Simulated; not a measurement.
## Electronic structure of Si₁₆BC₁₆ (cell charge +1, with a compensating background) (cell with a defect) in real space

```
CELL_PARAMETERS angstrom
6.18387 0.00000 0.00000
-3.09194 5.35539 0.00000
0.00000 0.00000 10.14858
ATOMIC_POSITIONS crystal
Si 0.17423 0.34976 0.25639
Si 0.16662 0.33454 0.74635
Si 0.17421 0.82534 0.25638
Si 0.16662 0.83292 0.74635
Si 0.66610 0.33346 0.25166
Si 0.66608 0.33346 0.75053
Si 0.64975 0.82530 0.25640
Si 0.66500 0.83292 0.74635
Si 0.33375 0.16730 0.50090
Si 0.32375 0.16230 0.99147
Si 0.33274 0.66680 0.50235
Si 0.33275 0.66680 0.99102
Si 0.83225 0.16729 0.50091
Si 0.83725 0.16229 0.99148
Si 0.83225 0.66580 0.50091
Si 0.83725 0.67580 0.99148
C 0.16643 0.33416 0.43850
C 0.16863 0.33856 0.93185
C 0.16643 0.83312 0.43849
C 0.16863 0.83091 0.93184
C 0.66608 0.33346 0.43621
C 0.66609 0.33346 0.93813
C 0.66537 0.83311 0.43851
C 0.66099 0.83091 0.93185
C 0.31759 0.15923 0.18293
C 0.33342 0.16713 0.68621
C 0.33272 0.66680 0.18309
C 0.33275 0.66680 0.68493
C 0.84035 0.15918 0.18292
C 0.83241 0.16713 0.68621
C 0.84032 0.68198 0.18292
C 0.83241 0.66612 0.68621
B 0.99944 0.00012 0.13964
```

Theory: DFT PBE, scalar-relativistic, plane waves, PAW.

The density is the valence pseudo-density of a PAW calculation; it isn't the true density close to the nuclei.

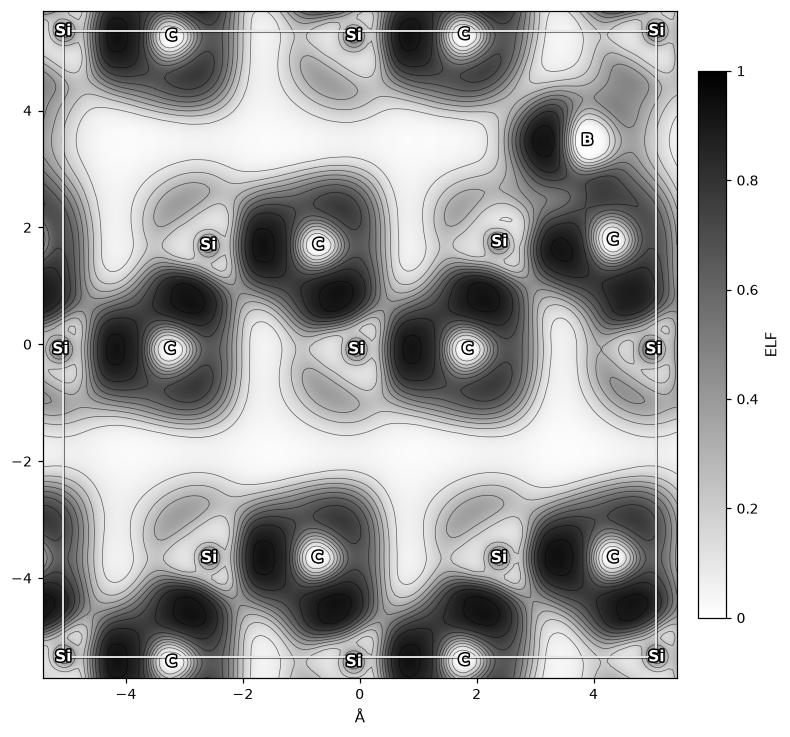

Figure 1. ELF on the (110) plane of the calculation cell.

> Read the bonding off the picture.

Atoms in the plane: Si, C and B.
B–C (1.76 Å): the ELF peaks at about 0.75 between the atoms.
Si–C (1.85 Å): the ELF peaks at about 0.95 between the atoms.
Si–B (2.22 Å): the ELF is about 0.45 at the midpoint.
Si–C (1.88 Å): the ELF peaks at about 0.95 between the atoms (a shared electron pair).
Si–C (1.95 Å): the ELF peaks at about 0.95 between the atoms, as expected for a covalent bond.

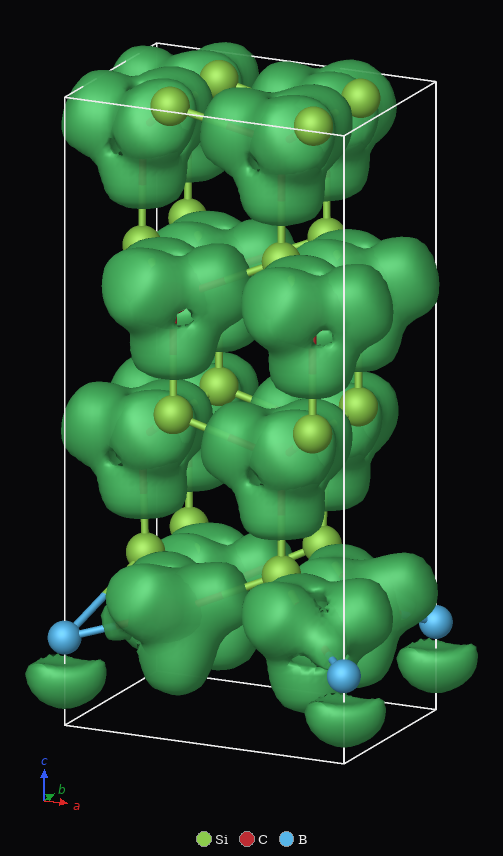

Figure 2. Isosurface of the ELF at 0.7 (green), seen slightly off an axis. Only the valence region is drawn (cores and ρ < 0.01 e/Å³ removed). Sticks mark near contacts.

> What do the ELF domains correspond to?

At this value the surface marks out 16 regions on C in which the atom's valence shell and bonds are merged and one region wrapped around B (its valence shell), counted in one cell of 33 atoms. Regions shared between cells count once.

Cost: a run of the PBE relaxation behind this (33 atoms in its input) took 45 s (wall time) on 4 threads of Arm Neoverse V1, with a peak memory of 1.2 GiB. Command: `dft run input.yaml --threads 4 --pin off --max-ram 8192MiB --backend cpu --events-out ev --progress --plain --runs-dir out`. The host was shared with other jobs. The program was a development build.
